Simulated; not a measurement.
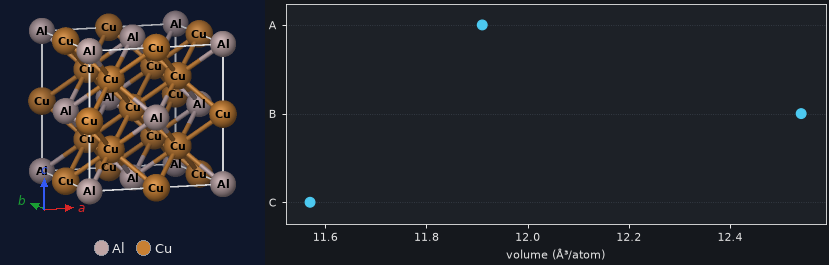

The plot gives the computed volume by functional for AlCu₃, space group Fm-3m (No. 225). The labels are replaced by letters. In alphabetical order the cases are: LDA; PBE; PBE+D3(BJ). The conventional cell is drawn beside the plot.

Cell as given: a = 4.084 Å, b = 4.084 Å, c = 4.084 Å, α = 60.00°, β = 60.00°, γ = 60.00°; 4 atoms.

Calculation: volume and cell lengths of one structure relaxed by several density functionals; plane waves with PAW datasets, Γ-centred k mesh. All runs: no spin polarisation.

- occupations: Gaussian
- smearing width: 0.1 eV

The space group named is that of the starting cell.

Which letter stands for which functional?

Answer. A: PBE+D3(BJ) (11.9 Å³/atom); B: PBE (12.5 Å³/atom); C: LDA (11.6 Å³/atom).

Time and hardware: 3 of the runs behind this (inputs of 4 atoms) took 19 to 50 s of wall time each, on one thread of Intel Xeon 6975P-C (Granite Rapids) or Intel Xeon at 2.7 GHz. The hosts were shared, and the program was a development build.
